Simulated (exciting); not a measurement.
## A series of single points on ZnNi

System: ZnNi (Pm-3m, 2 atoms in the cell).
Method: Kohn-Sham DFT of a periodic cell, PBE, all-electron LAPW+lo, shipped species files, spin-polarised (exciting sodium).

The 7 runs differ only in the geometry, by an even scaling of the cell at fixed fractional positions. The structure derives from an entry of the Crystallography Open Database.

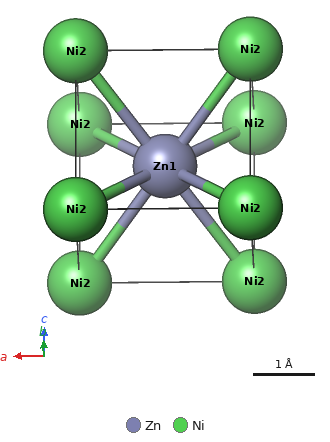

Figure 1. The structure of run 4 (ball-and-stick view of the cell of the calculation, seen at an oblique angle; atoms are numbered from 1 in the order of the input).

### Input of run 4
```
<input>
  <title>ZnNi</title>
  <structure speciespath="./" tshift="false">
    <crystal scale="1">
      <basevect>5.495890488249 0.000000000000 0.000000000000</basevect>
      <basevect>0.000000000000 5.495890488249 0.000000000000</basevect>
      <basevect>0.000000000000 0.000000000000 5.495890488249</basevect>
    </crystal>
    <species speciesfile="Zn.xml" rmt="2">
      <atom coord="0.500000000000 0.500000000000 0.500000000000" bfcmt="0 0 0"/>
    </species>
    <species speciesfile="Ni.xml" rmt="2">
      <atom coord="0.000000000000 0.000000000000 0.000000000000" bfcmt="0 0 -8"/>
    </species>
  </structure>
  <groundstate do="fromscratch" ngridk="9 9 9" rgkmax="9" gmaxvr="14" lmaxapw="10" lmaxmat="10" lmaxvr="8" xctype="GGA_PBE" stype="Fermi Dirac" swidth="0.00183747" nempty="24" ValenceRelativity="iora*" epsengy="1e-05" epspot="1e-05" maxscl="90" tforce="true" outputlevel="normal">
    <spin reducebf="0.5"/>
  </groundstate>
  <properties>
    <chargedensityplot>
      <plot3d>
        <box grid="15 15 15">
          <origin coord="0 0 0"/>
          <point coord="1 0 0"/>
          <point coord="0 1 0"/>
          <point coord="0 0 1"/>
        </box>
      </plot3d>
    </chargedensityplot>
    <elfplot>
      <plot3d>
        <box grid="15 15 15">
          <origin coord="0 0 0"/>
          <point coord="1 0 0"/>
          <point coord="0 1 0"/>
          <point coord="0 0 1"/>
        </box>
      </plot3d>
    </elfplot>
    <exccplot>
      <plot3d>
        <box grid="15 15 15">
          <origin coord="0 0 0"/>
          <point coord="1 0 0"/>
          <point coord="0 1 0"/>
          <point coord="0 0 1"/>
        </box>
      </plot3d>
    </exccplot>
  </properties>
</input>
```

Command:
```bash
OMP_NUM_THREADS=1 exciting_smp
```

Lattice vectors (Å) and fractional positions of run 4:
```
   2.908300    0.000000    0.000000
   0.000000    2.908300    0.000000
   0.000000    0.000000    2.908300
Zn  0.500000  0.500000  0.500000
Ni  0.000000  0.000000  0.000000
```

Run 5 has the same physical settings and fractional positions; its lattice vectors (Å) are:
```
   2.927561    0.000000    0.000000
   0.000000    2.927561    0.000000
   0.000000    0.000000    2.927561
```

### Results, with one run withheld

| run | volume per atom (Å³) | free energy per atom, from the lowest run given (meV) |
| --- | --- | --- |
| 1 | 11.562 | 12.42 |
| 2 | 11.808 | 3.63 |
| 3 | 12.054 | 0.00 |
| 4 | 12.300 | 1.30 |
| 5 | 12.545 | ? |
| 6 | 12.791 | 16.33 |
| 7 | 13.037 | 28.90 |

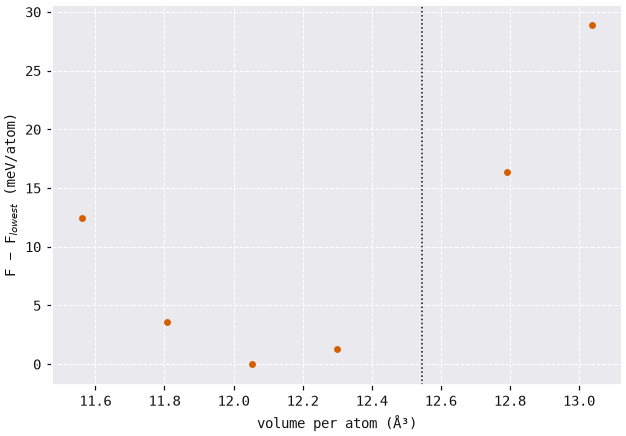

Figure 2. Free energy per atom of the runs given; the dotted line marks run 5.

Estimate the energy of run 5 from the others.

A cubic polynomial in V^(−2/3) (the Birch–Murnaghan form), fitted to the 6 runs given, misses them by at most 0.10 meV per atom. With x = V^(−2/3) − 0.18828 Å⁻², it reads F = 0.6292 − 986.14 x + 3.5096e+05 x² + 8.9426e+05 x³ (meV per atom). At run 5 it gives 6.91 meV per atom, and the run itself gives 6.96. The fit has its minimum at 12.105 Å³ per atom, where V d²F/dV² gives 150 GPa: the bulk modulus at this level, since symmetry fixes the shape and the positions.

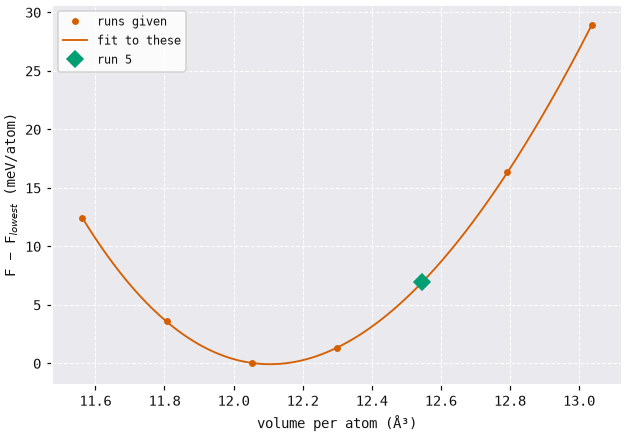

Figure 3. The fit and the withheld run.

### Some lines of the output (run 5)
```
[...]
 Total energy                               :     -3316.96528325
 Fermi energy                               :         0.29875560
 DOS at Fermi energy (states/Ha/cell)       :        41.75292646
 Absolute change in total energy   (target) :  0.108861E-04  ( 0.100000E-04)
 Total energy                               :     -3316.96527473
 Fermi energy                               :         0.29875564
 DOS at Fermi energy (states/Ha/cell)       :        41.77452089
 Absolute change in total energy   (target) :  0.851938E-05  ( 0.100000E-04)
 Total energy                               :     -3316.96527778
 Fermi energy                               :         0.29875563
 DOS at Fermi energy (states/Ha/cell)       :        41.77246957
 Absolute change in total energy   (target) :  0.304599E-05  ( 0.100000E-04)
 Total energy                               :     -3316.96528238
 DOS at Fermi energy (states/Ha/cell)       :        41.77200366
```

Notes: Points of doubt noted for this run: forces with spin.

Wall times with 2 atoms in the input: PBE equation of state (6 runs), 2.3 to 3.5 min each; PBE single point, 3.6 min. They ran on one thread of Arm Neoverse V1. The times give a sense of scale, and aren't a controlled comparison. The hosts were shared with other jobs.
